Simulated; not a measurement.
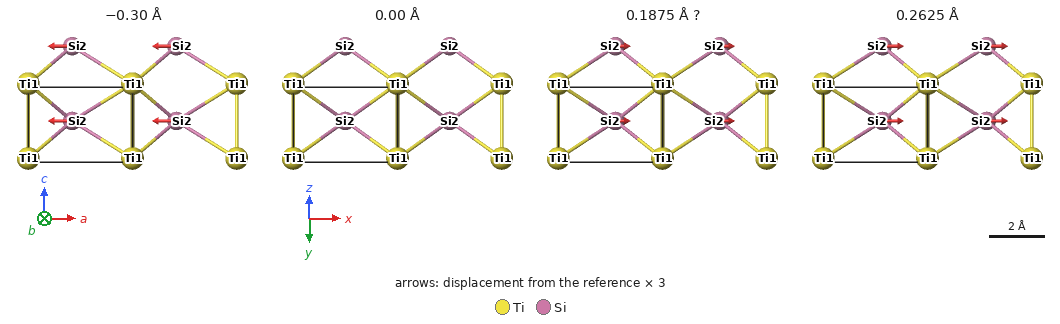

A scan of a crystal of TiSi (Amm2): the whole Si sublattice is shifted rigidly, along Cartesian [1 0 0], all else fixed. Style: ball-and-stick. Shown: the cell of the calculation, repeated 2 × 2 × 2 with one cell outlined, along the b axis. Red arrows: displacements from the reference.

All numbers below come from an electronic-structure code, DFT r2SCAN, scalar-relativistic, plane waves, PAW. (plane-wave cutoff 500 eV; k-point mesh 16 × 22 × 22; occupations gaussian; smearing width 0.15 eV; no spin polarisation). Energies (free energies at the smearing named) are counted from the relaxed crystal.

```
displacement (Å)  ΔE (meV/cell)
         −0.3000            404
         −0.1500             98
          0.0000              0
          0.0750             24
          0.1875              ?
          0.2250            223
          0.2625            307
```

### Fill in the missing row.

A straight line between the two neighbours gives 173 meV/cell. A cubic through the four nearest rows (0.0000, 0.0750, 0.2250, 0.2625) gives, with Lagrange weights, (−0.0714)(0) + (0.2500)(24) + (1.2500)(223) + (−0.4286)(307) = 153 meV/cell. The calculation gives 154 meV/cell, so the cubic is 1 meV/cell too low and the straight line 19 meV/cell too high, as the curve bends upwards here.

The whole profile:

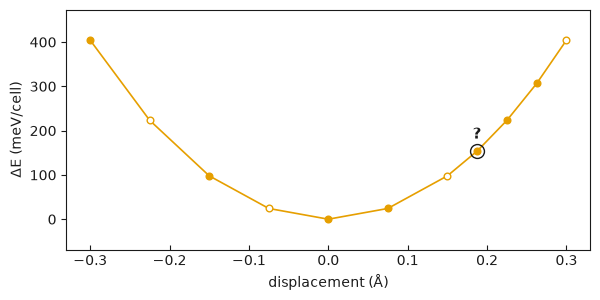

Timing: 7 of the runs behind this (r2SCAN single point; inputs of 2 atoms) needed 89 s to 2.3 min of wall time each (median 1.8 min), on one thread of Intel Xeon at 2.7 GHz. Launch command: `dft run input.yaml --threads 1 --pin off --max-ram 2560MiB --backend cpu --events-out ev --progress --plain --runs-dir out`. The hosts were shared, and the program was a development build.
